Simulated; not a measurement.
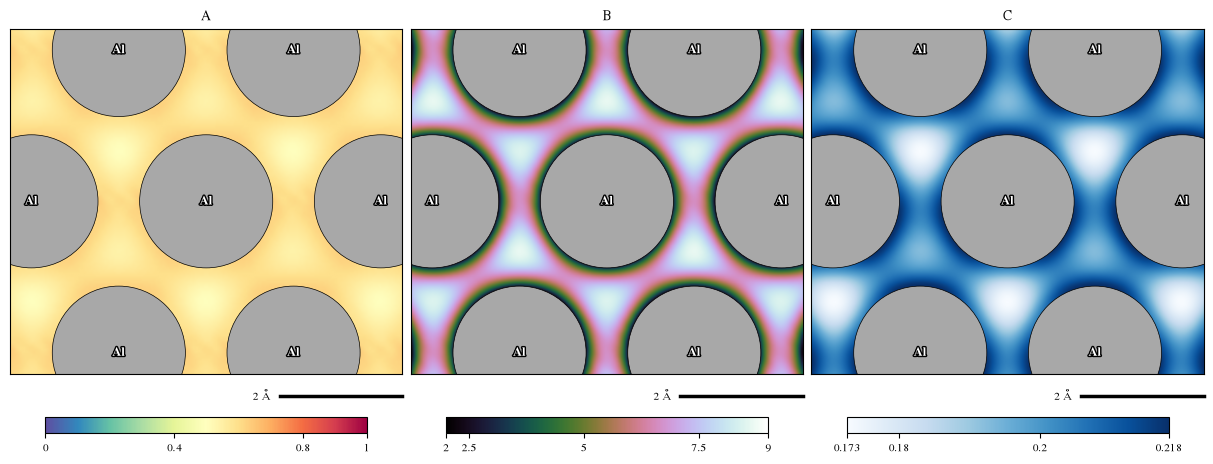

Al: 3 fields on the (11̄0) plane of the calculation cell, with unlabelled colour scales. Grey discs cover the atomic cores.

Space group P6₃/mmc; a cell that goes back to a database of computed crystals (as listed there, or changed since), not necessarily the ambient phase.

Computed with DFT PBEsol, scalar-relativistic, plane waves, PAW.

> The panels show electron localisation function, electrostatic potential energy of an electron and valence pseudo-density in some order. Assign them.

Panel A: electron localisation function. Panel B: electrostatic potential energy of an electron (low next to the atoms, rising into the space between them). Panel C: valence pseudo-density. From the grid: Al–Al (2.85 Å): ρ is about 0.2 e/Å³ halfway; the ELF peaks at about 0.65 between the atoms.

Cost: a run of the PBEsol single point behind this (8 atoms in its input) took 71 s of wall time on one thread of Arm Neoverse V2, with a peak memory of 1 GiB. The host was shared, so the time is rough. The program was a development build.
